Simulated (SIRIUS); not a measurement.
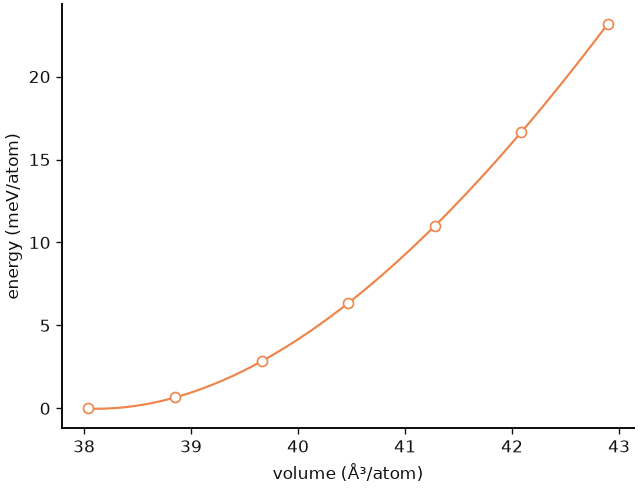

The plot gives the computed energy against volume.

Method: plane-wave DFT, no spin polarisation; energies at scaled volumes of the given cell, shape and fractions fixed, counted from the fit's minimum, third-order Birch-Murnaghan fit (SIRIUS 7.10.0). Level: PBEsol.

Question: For which of these solids was it computed?
A. KBr, Fm-3m (No. 225)
B. PbS, Fm-3m (No. 225)
C. CsBr, Pm-3m (No. 221)

Answer: C, CsBr: energy from 0.01 meV/atom to 23.15 meV/atom, V0 38.11 Å³/atom, B0 15.9 GPa. The others give: PbS, energy from 0.18 meV/atom to 23.74 meV/atom, V0 25.72 Å³/atom, B0 59.3 GPa; KBr, energy from 0.02 meV/atom to 10.39 meV/atom, V0 35.1 Å³/atom, B0 15.4 GPa.

For CsBr, limits of the calculation: the fit and the printed pressures may not fully agree, or the minimum may lie near the end of the range.

For PbS, limits of the calculation: spin-orbit coupling left out, heavy elements.

Timing: 3 timed runs behind this (PBEsol equation of state; inputs of 2 atoms) took 2.9 to 7 min of wall time each, on one thread of Arm Neoverse N1 or Arm Neoverse V2. The hosts were shared with other jobs, which can slow a run.
